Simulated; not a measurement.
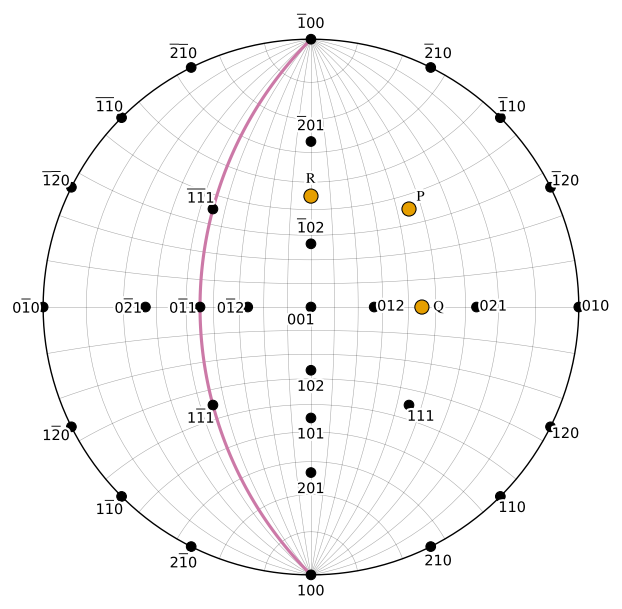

For Ag3SI, a calculation's input that goes back to an entry of the Crystallography Open Database (an earlier step may have relaxed or displaced it): stereographic projection of plane normals (upper hemisphere) centred on (0 0 1). Symmetry computed with spglib at a tolerance of 0.002 Å; standard conventional cell.

a = 4.890 Å, b = 4.890 Å, c = 4.890 Å, α = 90.00°, β = 90.00°, γ = 90.00°.

Index the poles marked P, Q, R.

Answer. P is (−1 1 1), 54.7° from the centre; Q is (0 1 1), 45.0° from the centre; R is (−1 0 1), 45.0° from the centre.

Which zone does the coloured great circle trace?

Answer. The zone [0 1 1]: its poles satisfy k + l = 0.

What is the angle between the normals of (−2 −1 0) and (0 −1 0), and what are their d_hkl = 1/|g|?

Answer. 63.4°; d = 2.187 Å and 4.890 Å.

The PBEsol single point behind this (5 atoms in its input) needed 13 s of wall time on one thread (processor not recorded). The program was a development build.
